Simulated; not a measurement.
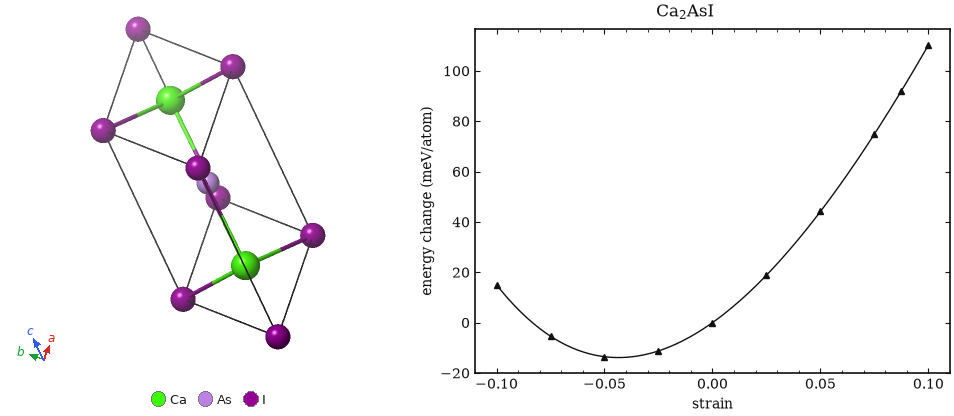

The plot gives the computed energy change against strain for Ca₂AsI, space group R-3m (No. 166). The cell is drawn beside the plot.

Structure:
```yaml
crystal:
  lattice:
    - [2.19850, 1.26930, 7.43000]
    - [-2.19850, 1.26930, 7.43000]
    - [0.00000, -2.53861, 7.43000]
  atoms:
    - { symbol: Ca, position: [0.23130, 0.23130, 0.23130] }
    - { symbol: Ca, position: [0.76870, 0.76870, 0.76870] }
    - { symbol: As, position: [0.50000, 0.50000, 0.50000] }
    - { symbol: I, position: [0.00000, 0.00000, 0.00000] }
```

How it was computed, with an electronic-structure code: homogeneous strain of a crystal along one Voigt pattern with engineering shear, fractional coordinates fixed, by plane-wave density functional theory with PAW datasets, free energies less that of the undisturbed cell, pressure positive in compression; scalar-relativistic. Level: LDA, no spin polarisation.

wave cutoff 420 eV; k mesh 6×6×6; occupations Gaussian; smearing width 0.05 eV; k shift (0, 0, 0) (mesh steps); start as given; strain pattern (1, 0, 0, 0, 0, 0) (xx yy zz yz xz xy with engineering shear).

From this curve and the settings, what does the calculation give for the tensile stress summed over the strain pattern, pressure and gap on the k mesh at the same points?

The tensile stress summed over the strain pattern rises from −5.6 GPa at strain −0.1000 to 7.7 GPa at 0.1000, and changes sign near −0.043. The pressure falls from 1.442 GPa at strain −0.1000 to −5.212 GPa at 0.1000, and changes sign near −0.074. The gap on the k mesh stays open and runs from 0.869 eV at strain −0.1000 to 1.365 eV at 0.1000, with its largest value, 1.457 eV, at 0.0000.

```tsv
strain	tensile stress summed over the strain pattern (GPa)	pressure (GPa)	gap on the k mesh (eV)
-0.1000	-5.6	1.442	0.869
-0.0750	-2.9	0.045	1.056
-0.0500	-0.5	-1.140	1.215
-0.0250	1.4	-2.144	1.345
0.0000	3.1	-2.993	1.457
0.0250	4.6	-3.707	1.446
0.0500	5.8	-4.305	1.428
0.0750	6.8	-4.802	1.401
0.0875	7.3	-5.017	1.384
0.1000	7.7	-5.212	1.365
```

Note: reference crystal is not relaxed.

Run times: 10 of the runs behind this (LDA single point; inputs of 4 atoms) needed 6.5 to 25 s of wall time each (median 19 s), on one thread of Arm Neoverse V1 or Arm Neoverse V2. Launch command: `dft run input.yaml --threads 1 --pin off --max-ram 2560MiB --backend cpu --events-out ev --progress --plain --runs-dir out`. The hosts were shared with other jobs. The program was a development build.
